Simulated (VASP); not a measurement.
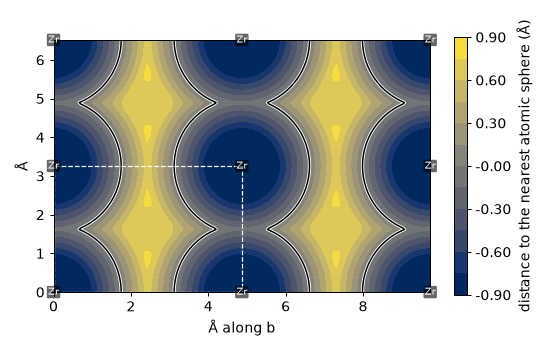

Map of the distance to the nearest atomic sphere in ZrO₂ in space group P4_2/mnm, computed on the section x = 0.000 (parallel to b and c; the dashed line is one cell). The black line marks the spheres' surfaces; positive values are empty space; unlabelled circles belong to atoms above or below the section.

Atoms are hard spheres with covalent radii (Cordero): Zr 1.75 Å, O 0.66 Å.

Origin of the cell: a cell listed in the Materials Project, as set up for an electronic-structure calculation.

```
Zr O
1.0
     4.86771    0.00000    0.00000
     0.00000    4.86771    0.00000
     0.00000    0.00000    3.25880
Zr O
2 4
Direct
  0.50000 0.50000 0.50000
  0.00000 0.00000 0.00000
  0.30560 0.69440 0.00000
  0.80560 0.80560 0.50000
  0.19440 0.19440 0.50000
  0.69440 0.30560 0.00000
```

**Where is the largest hole in this section, and how large is it?**

At 0.000, 0.500, 0.750 (fractional), where the distance reaches 0.82 Å; it is enclosed by 4 Zr (then 4 O) in a distorted tetrahedral arrangement. It is the largest hole of the crystal.

**How much of the crystal lies outside the spheres?**

About 38 % of the cell's volume, and 40 % of this section's area.

**What can pass through?**

The largest sphere that fits anywhere has a diameter of 1.63 Å; the largest that can travel through the crystal, about 1.5 Å.

The PBE single point behind this (6 atoms in its input) took 70 s of wall time on one MPI rank of AMD EPYC 9R14 (Zen 4). Launch command: `mpirun -np 1 vasp_std > vasp.out`. The host was shared with other jobs.
